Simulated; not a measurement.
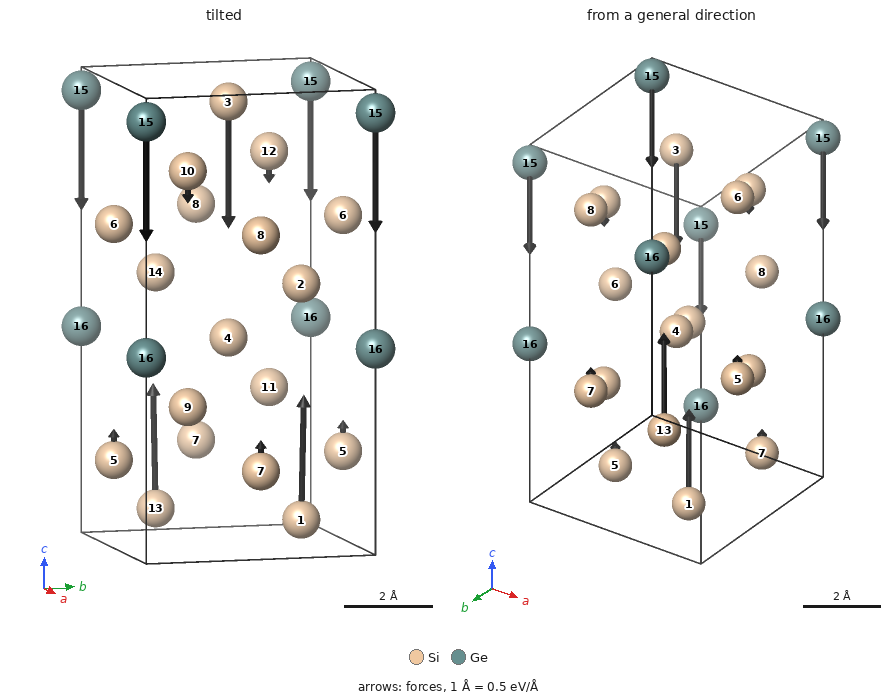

Drawn in the spheres-only manner and seen slightly off an axis and from a general direction. Atoms at the boundary of the simulation cell (the box) are drawn once for each face, edge or corner they touch. The arrows are the computed forces on the atoms.

System: Si₇Ge. The calculation used DFT r2SCAN, scalar-relativistic, plane waves, PAW, with a kinetic-energy cutoff of 500 eV, a 6×6×3 k-point grid, Gaussian smearing of 0.05 eV, no spin polarisation.

> Judging by the arrows, is the geometry relaxed?

No. The atoms still feel forces of up to about 1.3 eV/Å, far above a usual threshold of 0.01 to 0.03 eV/Å.

The cell started as a structure listed in the Materials Project. The crystal was then opened or pressed together across a cut. It went into a calculation with the program.

Timing: the r2SCAN single point behind this (16 atoms in its input) took 21 s of wall time on 2 threads of Intel Xeon 6975P-C (Granite Rapids), with a peak memory of 1.2 GiB. The host was shared with other jobs. The program was a development build.
